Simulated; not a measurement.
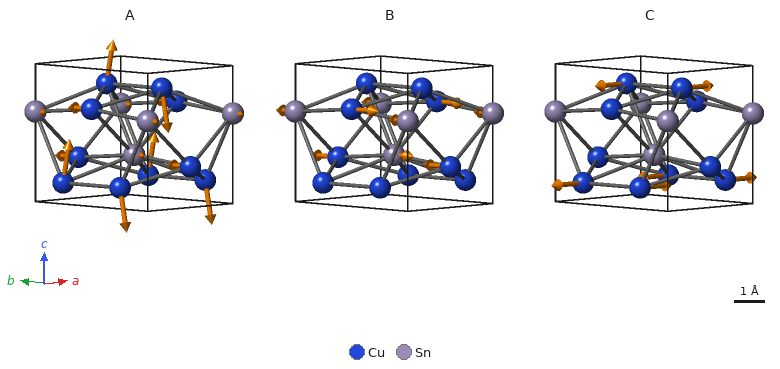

Modes of solid Cu3Sn, space group Pmmn (No. 59), at the zone centre. Displacements are drawn as orange arrows; their common scale and sign are arbitrary. Style: ball-and-stick. Shown: the cell of the calculation, from a free direction.

Theory: DFT LDA, scalar-relativistic, plane waves, PAW.

The frequencies depend somewhat on the k-mesh and the smearing.

Give the symmetry species and the selection rules of each.

A is B₂u, infrared-active by symmetry (100 cm⁻¹). B is B₃g, Raman-active by symmetry (197 cm⁻¹). C is A_u, silent by symmetry (neither infrared- nor Raman-active) (125 cm⁻¹). The crystal has a centre of inversion, so no mode is both. In a metal the free carriers screen the infrared response.

Cost: the LDA phonon run behind this needed 18 min on 4 threads of Intel Xeon at 2.5 GHz (Skylake/Cascade Lake), with a peak memory of 4.7 GiB. The host was shared with other jobs. The program was a development build.
